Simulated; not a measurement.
System: CsPbCl3.

Input

```
crystal:
  lattice:
    - [4.0031551156, 2.3112226836, 3.2955554574]
    - [-4.0031551156, 2.3112226836, 3.2955554574]
    - [0.0, -4.6224453672, 3.2955554574]
  atoms:
    - { symbol: Cs, position: [0.5, 0.5, 0.5] }
    - { symbol: Pb, position: [0.0, 0.0, 0.0] }
    - { symbol: Cl, position: [0.5, 0.0186003, 0.9813997] }
    - { symbol: Cl, position: [0.0186003, 0.9813997, 0.5] }
    - { symbol: Cl, position: [0.9813997, 0.5, 0.0186003] }
basis:
  ecutwfc: 420
kpoints:
  mp_grid: { grid: [6, 6, 6] }
hamiltonian:
  xc: pbesol
scf:
  occupations: { method: gaussian, width: 0.02 }
output:
  forces: true
  stress: true
  eigenvalues: true
  write_density: true
  write_potential: true
  elf: true
  volumetric_format: npy
relax:
  adjacent_minimum: "off"
  f_tol: 0.005
  max_steps: 80
  cell: { stress_tol: 0.05 }
```

Command:

```sh
dft run input.yaml --threads 1 --pin off --max-ram 2560MiB --backend cpu --events-out ev --progress --plain --runs-dir out
```

Below, planes, directions and counts refer to the conventional cell (a = 5.62 Å, b = 5.62 Å, c = 5.62 Å, α = 90.00°, β = 90.00°, γ = 90.00°).

The fields are those of the relaxed geometry.

Space group Pm-3m; a cell that goes back to a database of computed crystals (as listed there, or changed since), not necessarily the ambient phase.

Method: DFT PBEsol, scalar-relativistic, plane waves, PAW.

Q: What can the converged valence pseudo-density and electron localisation function tell about the bonding?

A: Pb–Cl (2.81 Å): ρ at the midpoint is about 0.26 e/Å³; the ELF peaks at about 0.85 in the valence shell of Cl, 0.8 Å from its nucleus, and drops to about 0.20 between the two atoms.
Cs–Cl (3.97 Å): ρ at the midpoint is about 0.03 e/Å³; the ELF is about 0 at the midpoint: a largely ionic contact.

Q: Does the calculation make it a metal, or give it a gap?

A: It is gapped, with a Kohn–Sham gap of 1.8 eV on the k-point mesh (the band edges may lie off the mesh, which would make the gap smaller).

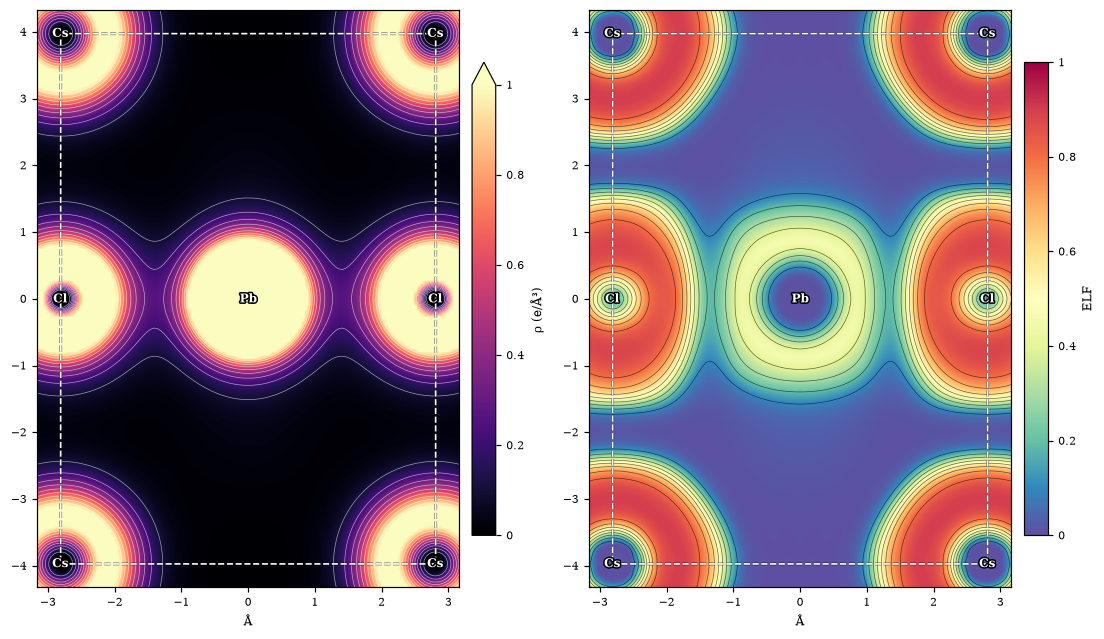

Computed valence pseudo-density and electron localisation function on the (11̄0) plane of the conventional cell, in this order. 

Core electrons are frozen (PAW), and the valence fields are smoothed inside the atomic spheres.

Timing: the PBEsol cell relaxation behind this (5 atoms in its input) took 5.2 min of wall time on one thread of Intel Xeon at 2.5 GHz (Skylake/Cascade Lake), with a peak memory of 0.5 GiB. The host was shared, and the program was a development build.
